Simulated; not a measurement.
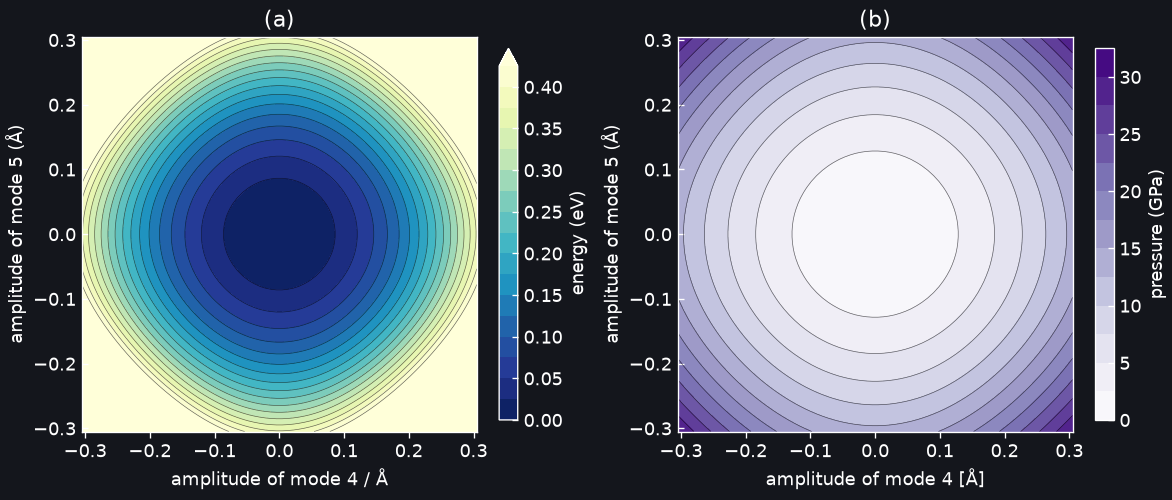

SiRu (Pm-3m, No. 221; 2 atoms in the cell). 
- The energy is mapped over two normal modes frozen in (zone-centre modes of the 2-atom cell of this scan).
- First axis: amplitude of mode 4 (221 cm⁻¹), largest displacement. Second axis: amplitude of mode 5 (221 cm⁻¹), largest displacement.
- Nothing is relaxed (the cell and all other modes fixed).
- Grid: 11 × 11 points; 21 points were computed and 100 follow by symmetry.
- Points are written as (first, second).
- Energies are in eV per cell, from the lowest grid point.
- Theory: DFT PBE, scalar-relativistic, plane waves, PAW. Settings: cutoff 420 eV, k-mesh 16×16×16, gaussian smearing 0.15 eV, no spin polarisation.

Panel (a) is the energy; panel (b) is the computed pressure, in GPa.

Drawn: filled contours, one colour for all values above the top of the scale. Between grid points the surface is interpolated.

How does the pressure vary over the map, and what is it at the lowest grid point?

Answer. It runs from 0.2 GPa at (0.000 Å, 0.000 Å) to 30.1 GPa at (−0.305 Å, −0.305 Å). At the lowest grid point, (0.000 Å, 0.000 Å), it is 0.2 GPa.

Run time: the run behind this (2 atoms in its input) took 8.3 min on one thread of Arm Neoverse V1. The command was `dft run input.yaml --threads 1 --pin off --max-ram 2048MiB --backend cpu --events-out ev --progress --plain --runs-dir out`. The host was shared with other jobs. The program was a development build.
